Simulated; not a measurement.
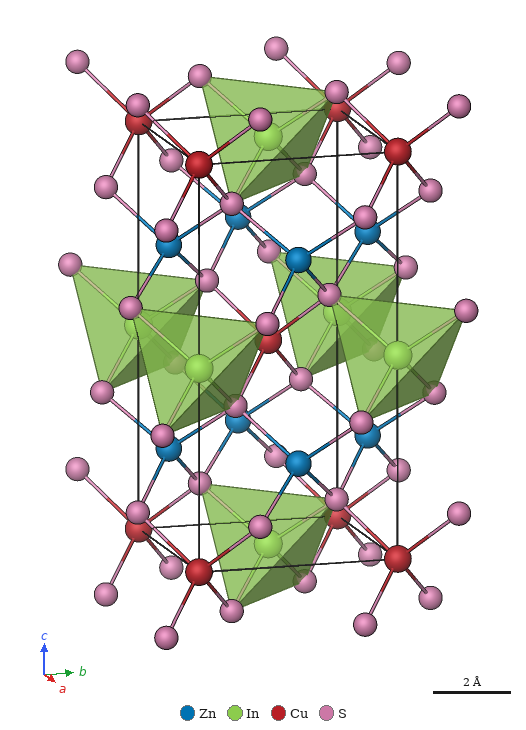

This polyhedral model is shown slightly off an axis. Lines trace the edges of the conventional unit cell. A few atoms beyond the faces are included.

Zn2InCuS4, space group I-42m (No. 121), a = 5.454 Å, b = 5.454 Å, c = 10.956 Å, α = 90.00°, β = 90.00°, γ = 90.00°. The model was built from a structure listed in the Materials Project. Earlier steps of the study, as a rule a relaxation of our own, may have changed the cell and positions, so they can lie some per cent off the listed ones. It was run through an electronic-structure code as a DFT input.

This one geometry was computed with an electronic-structure code (DFT, plane waves, PAW) at five levels of theory: PBE, HSE06, r2SCAN, PBE0 and PBE with spin-orbit coupling. It was relaxed beforehand with r2SCAN.

### Which level gives the highest pressure at this volume, and what does that say about its equilibrium volume?

Highest: PBE (2.2 GPa) and PBE with spin-orbit coupling (2.1 GPa), which points to the largest equilibrium volume. Lowest, with the smallest volume: r2SCAN (0.0 GPa). Levels within 0.5 GPa of each other can't be told apart.

### How does the band gap change with the level of theory?

PBE with spin-orbit coupling: a gap of 0.80 eV, direct; PBE: a gap of 0.82 eV, direct; r2SCAN: a gap of 1.19 eV, direct; HSE06: a gap of 2.05 eV, direct; PBE0: a gap of 2.70 eV, direct.

### Collect the results in a table.

| level | cutoff (eV) | k-mesh of the run's cell | gap (eV) | pressure (GPa) |
| --- | --- | --- | --- | --- |
| PBE | 420 | 6×6×6 | 0.82 | 2.2 |
| HSE06 | 420 | 4×4×4 | 2.05 | 1.1 |
| r2SCAN | 500 | 6×6×6 | 1.19 | 0.0 |
| PBE0 | 420 | 4×4×4 | 2.70 | 0.9 |
| PBE with spin-orbit coupling | 420 | 6×6×6 | 0.80 | 2.1 |

Gaps are taken on the k-mesh, the band path or extra points of each run.

Cost: 5 timed runs behind this (inputs of 8 atoms) took 18 s to 3.3 min of wall time each (median 76 s), on 4 threads of Arm Neoverse V1. Of these: PBE band structure, 18 s; r2SCAN single point, 19 s; HSE06 single point, 3.3 min; PBE0 single point, 3.3 min. Launch command: `dft run input.yaml --threads 4 --pin off --max-ram 5529MiB --backend cpu --events-out ev --progress --plain --runs-dir out`. The times give a sense of scale, and aren't a controlled comparison. The hosts were shared, so the times are rough. The program was a development build.
